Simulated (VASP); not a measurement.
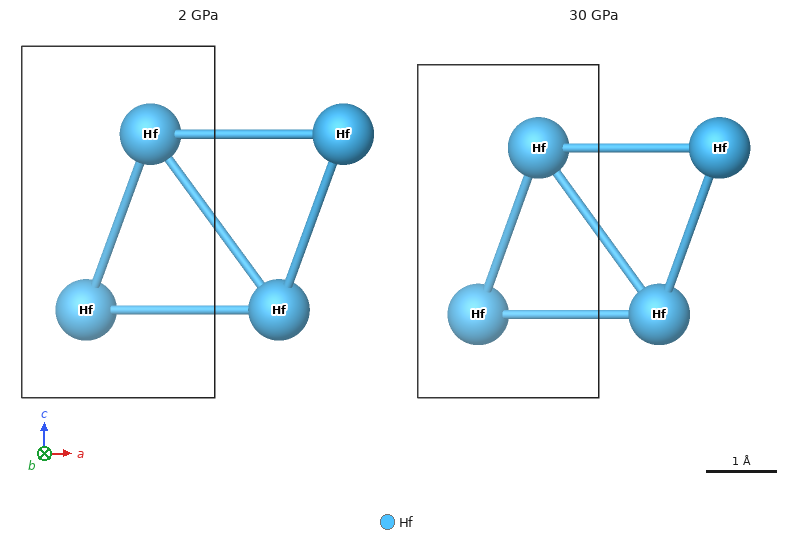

Solid Hf (set up in P6_3/mmc), relaxed (cell and atoms) at several target pressures. The picture shows the first and the last member. The picture is a ball-and-stick view of the cell of the calculation, repeated 2 × 1 × 1 with one cell outlined, seen along the b axis.

Computed with VASP 6.6.1: PBE, VASP PAW PBE potentials, recommended. Set-up: plane-wave cutoff 600 eV; k-point mesh 10 × 10 × 5; occupations fermi-dirac; smearing width 0.05 eV; no spin polarisation.

```
pressure (GPa)  volume (Å³/atom)  a (Å)  c (Å)
             2            22.017  3.182  5.022
             5            21.466  3.154  4.984
            10            20.679  3.114  4.926
            20                 ?      ?      ?
            30            18.395  2.987  4.761
```

Fill in the missing row.

Answer. A parabola through three neighbouring rows (5, 10, 30) gives, with Lagrange weights, (−0.8000)(21.466) + (1.5000)(20.679) + (0.3000)(18.395) = 19.364 Å³/atom. The calculation gives 19.403 Å³/atom (a = 3.045 Å, c = 4.833 Å). The estimate is 0.039 Å³/atom too low. From the first member to the last: Hf–Hf 3.182 → 2.987 Å, Hf–Hf 3.111 → 2.940 Å.

The whole series:

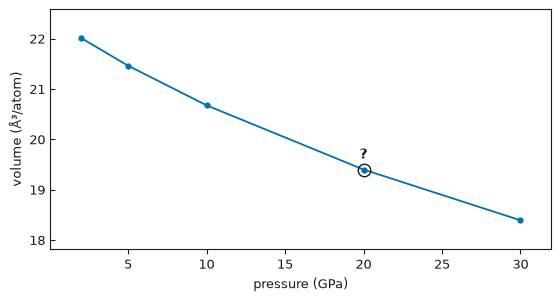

Timing: 5 timed runs behind this (PBE cell relaxation; inputs of 2 atoms) took 1.9 to 4.5 min of wall time each (median 3.2 min), on one MPI rank of AMD EPYC 7R43 (Zen 3). Launch command: `mpirun -np 1 vasp_std > vasp.out`. The hosts were shared with other jobs.
